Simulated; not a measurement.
Fermi surface of MoPt (Pmma) from first principles.

```
CELL_PARAMETERS angstrom
4.47661 0.00000 0.00000
0.00000 2.73373 0.00000
0.00000 0.00000 4.95840
ATOMIC_POSITIONS crystal
Mo 0.25000 0.00000 0.16175
Mo 0.75000 0.00000 0.83825
Pt 0.25000 0.50000 0.66273
Pt 0.75000 0.50000 0.33727
```

The calculation used DFT PBE, scalar-relativistic, plane waves, PAW; levels and slopes on a dense k mesh at the converged density. No spin polarisation. k mesh for the levels: 16×26×14. The geometry was not relaxed (residual pressure 4 GPa). The cell comes from a database of computed structures, not from a measurement.

Four bands cross the Fermi level; this is a three-dimensional metal. The density of states at the Fermi level is 3.4 states/eV per primitive cell. The intraband plasma frequencies along the cartesian axes x, y and z of the cell as given are 4.6, 5.4 and 3.4 eV.

Band 30: two hole pockets on the R–T line (each 0.30 % of the zone); mean Fermi speed 6.6 × 10⁵ m/s; weight Pt (55 %) and Mo (45 %).
Band 31: one hole pocket centred at T (3.6 % of the zone) and one hole pocket centred at R (2.8 % of the zone); mean Fermi speed 4.9 × 10⁵ m/s.
Band 32: one electron pocket centred at Y (3.5 % of the zone), two hole pockets on the Γ–X line, no more than about three mesh steps wide (each 0.11 % of the zone) and an open sheet between a filled part that runs through the repeated zones in all directions and an empty one that does so in two; mean Fermi speed 2.5 × 10⁵ m/s.
Band 33: one hole pocket centred at Γ, no more than about three mesh steps wide (0.15 % of the zone) and one open electron tube parallel to Γ–Z; mean Fermi speed 4.1 × 10⁵ m/s; weight Mo (69 %) and Pt (31 %).
A pocket cut by a face of the zone is counted once with the part on the opposite face.
Weights are shares of the states' density in the atoms' Voronoi cells.
The shape of the surface of band 31 and band 32 changes its kind within 0.05 eV of this level, so small parts may appear, vanish, join or separate.

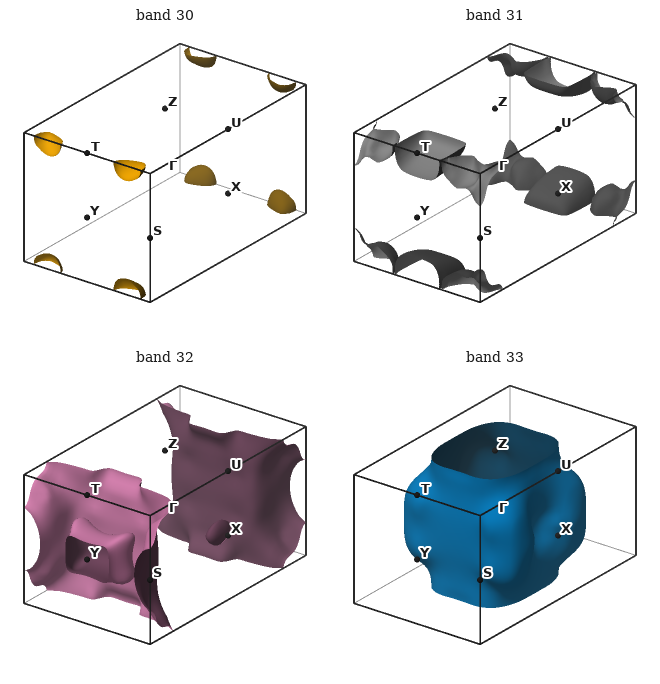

Each panel holds one band. The brighter face of a sheet looks towards empty states.

Spin-orbit coupling is left out; with Mo and Pt it can split, shift or remove sheets. Necks and pockets thinner than about two mesh steps aren't resolved, so separate pockets may in truth be joined.

Time and hardware: the run behind this (4 atoms in its input) took 3.6 min of wall time on one thread of Arm Neoverse N1, with a peak memory of 1.1 GiB. Launch command: `dft run input.yaml --threads 1 --pin off --max-ram 3072MiB --backend cpu --events-out ev --progress --plain --runs-dir out`. The host was shared, so the time is rough. The program was a development build.
